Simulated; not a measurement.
The cell of Mg15SnO16 (Im-3m, No. 229). The cell is taken from the end point of a relaxation in a fixed cell with DFT PBE, scalar-relativistic, plane waves, PAW.

```
Sn Mg O
1.0
     8.50718    0.00000    0.00000
     0.00000    8.50718    0.00000
     0.00000    0.00000    8.50718
Sn Mg O
2 30 32
Direct
  0.50000 0.50000 0.50000
  0.00000 0.00000 0.00000
  0.75389 0.50000 0.75389
  0.74611 0.25389 0.00000
  0.00000 0.50000 0.00000
  0.50000 0.75389 0.75389
  0.24611 0.50000 0.24611
  0.24611 0.24611 0.50000
  0.50000 0.50000 0.00000
  0.25389 0.00000 0.74611
  0.50000 0.24611 0.75389
  0.25389 0.74611 0.00000
  0.50000 0.00000 0.00000
  0.24611 0.50000 0.75389
  0.00000 0.25389 0.74611
  0.25389 0.25389 0.00000
  0.50000 0.24611 0.24611
  0.25389 0.00000 0.25389
  0.24611 0.75389 0.50000
  0.50000 0.00000 0.50000
  0.00000 0.25389 0.25389
  0.74611 0.00000 0.74611
  0.74611 0.74611 0.00000
  0.00000 0.00000 0.50000
  0.75389 0.50000 0.24611
  0.00000 0.74611 0.25389
  0.75389 0.24611 0.50000
  0.00000 0.50000 0.50000
  0.74611 0.00000 0.25389
  0.50000 0.75389 0.24611
  0.75389 0.75389 0.50000
  0.00000 0.74611 0.74611
  0.73018 0.00000 0.00000
  0.50000 0.50000 0.76982
  0.50000 0.25000 0.00000
  0.25000 0.00000 0.50000
  0.75000 0.25000 0.25000
  0.50000 0.00000 0.75000
  0.50000 0.75000 0.00000
  0.25000 0.50000 0.00000
  0.50000 0.50000 0.23018
  0.25000 0.25000 0.75000
  0.00000 0.73018 0.00000
  0.26982 0.00000 0.00000
  0.50000 0.00000 0.25000
  0.25000 0.75000 0.25000
  0.00000 0.26982 0.00000
  0.25000 0.25000 0.25000
  0.23018 0.50000 0.50000
  0.00000 0.00000 0.26982
  0.00000 0.75000 0.50000
  0.75000 0.50000 0.00000
  0.25000 0.75000 0.75000
  0.00000 0.50000 0.25000
  0.00000 0.25000 0.50000
  0.75000 0.00000 0.50000
  0.00000 0.00000 0.73018
  0.75000 0.75000 0.25000
  0.50000 0.23018 0.50000
  0.76982 0.50000 0.50000
  0.00000 0.50000 0.75000
  0.75000 0.25000 0.75000
  0.50000 0.76982 0.50000
  0.75000 0.75000 0.75000
```

At each point the valence sum V of a Mg2+ ion is computed from the anions within 5 Å (s = exp((R0 − d)/b), R0 fitted to published crystal structures with b = 0.37 Å; R0: Mg2+–O 1.677 Å). Points too close to the other cations are excluded (2.1 Å from Sn). The other Mg2+ ions are ignored. This is an empirical screen for pathways, not an energy calculation.

> Along which directions could Mg2+ move by this screen (counting the regions that come within 0.6 Å of a Mg site)?

From a mismatch of about 0.95 v.u. the regions form a three-dimensional network. These are grid estimates, good to about 0.1 v.u.

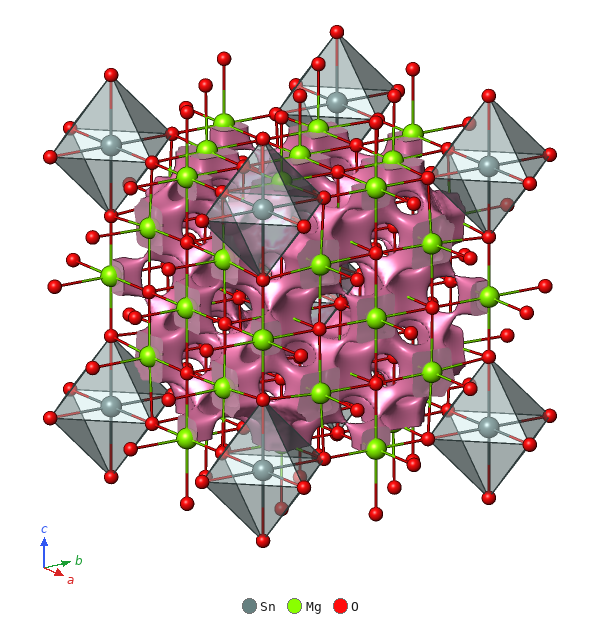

Bond-valence mismatch map for Mg2+ in Mg₁₅SnO₁₆ in space group Im-3m: the pink surface encloses the points where |V − 2| < 1.2 v.u. (1×1×1 cells, view from a free direction). Pale faces close the region where the drawn box cuts it. At this level they form a three-dimensional network.

> What is the valence sum at the Mg sites themselves?

Between 1.82 and 2.16 v.u., against the formal 2.

Run time: the PBE relaxation behind this (32 atoms in its input) needed 17 s of wall time on 4 threads of Arm Neoverse V1, with a peak memory of 0.79 GiB. Command: `dft run input.yaml --threads 4 --pin off --max-ram 6144MiB --backend cpu --events-out ev --progress --plain --runs-dir out`. The host was shared with other jobs. The program was a development build.
